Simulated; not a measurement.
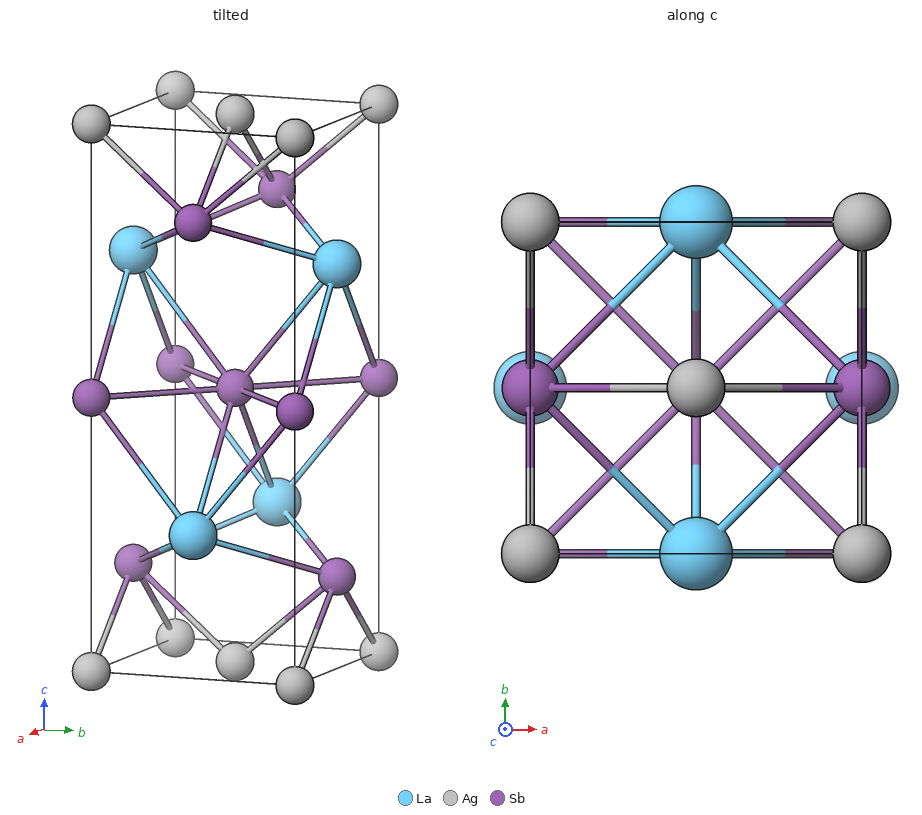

Ball-and-stick representation of a periodic structure, projected slightly off an axis and along the c axis. Atoms at the boundary of the conventional unit cell (the box) are drawn once for each face, edge or corner they touch.

LaAgSb₂, space group P4/nmm (No. 129), a = 4.402 Å, b = 4.402 Å, c = 11.097 Å, α = 90.00°, β = 90.00°, γ = 90.00°. Origin of the cell: a structure as deposited in the Crystallography Open Database. Earlier steps of the study may have refined or changed the cell and positions. The program was used for an electronic-structure calculation on it.

This one geometry was computed with an electronic-structure code (DFT, plane waves, PAW) at three levels of theory: PBE, r2SCAN and PBE with spin-orbit coupling. It was relaxed beforehand with r2SCAN.

How does the band gap change with the level of theory?

All levels give a metal.

Collect the results in a table.

| level | cutoff (eV) | k-mesh of the run's cell | gap (eV) | pressure (GPa) |
| --- | --- | --- | --- | --- |
| PBE | 420 | 6×6×2 | metal | 0.4 |
| r2SCAN | 500 | 6×6×2 | metal | 0.0 |
| PBE with spin-orbit coupling | 420 | 6×6×2 | metal | 0.4 |

Gaps are taken on the k-mesh, the band path or extra points of each run.

Time and hardware: 3 timed runs behind this (inputs of 8 atoms) took 5.5 to 20 s of wall time each, on 2 threads of AMD EPYC 7R13 (Zen 3), plus one NVIDIA H100 GPU for one of the runs. Among them: r2SCAN single point, 19 s on 2 threads; PBE band structure, 20 s on 2 threads. Each time covers all that its run computed. The hosts were shared, so the times are rough. The program was a development build.
